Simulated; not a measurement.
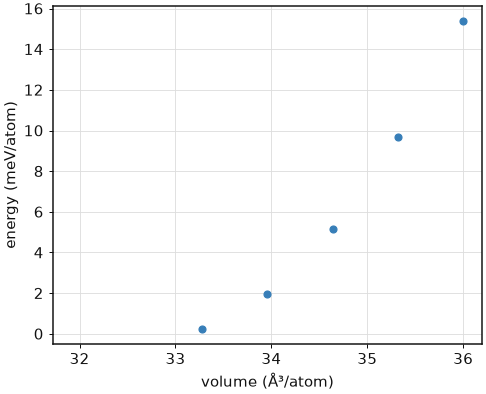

The figure shows the energy against volume for K₂S, space group Fm-3m (No. 225).

Structure:
```xyz
3
Lattice="0.0000 3.7069 3.7069 3.7069 0.0000 3.7069 3.7069 3.7069 0.0000" Properties=species:S:1:pos:R:3 pbc="T T T"
K     1.8535    1.8535    1.8535
K     5.5604    5.5604    5.5604
S     0.0000    0.0000    0.0000
```

Method: plane-wave DFT, no spin polarisation; energies at scaled volumes of the given cell, shape and fractions fixed, counted from the fit's minimum, third-order Birch-Murnaghan fit. Level: PBEsol.

| setting | value |
| --- | --- |
| k mesh | 6×6×6 |
| occupations | Fermi–Dirac |
| smearing width | 0.05 eV |
| potentials | built-in PAW |
| wave cutoff | 420 eV |
| density cutoff | 1680 eV |

The points at volume 31.92 Å³/atom and 32.60 Å³/atom are left out of the plot. What values does the calculation give there?

```tsv
volume (Å³/atom)	energy (meV/atom)
31.92	1.96
32.60	0.18
```

Cost: the PBEsol equation of state behind this (3 atoms in its input) took 5.9 s (wall time) on 2 threads of Arm Neoverse V2. The host was shared, and the program was a development build.
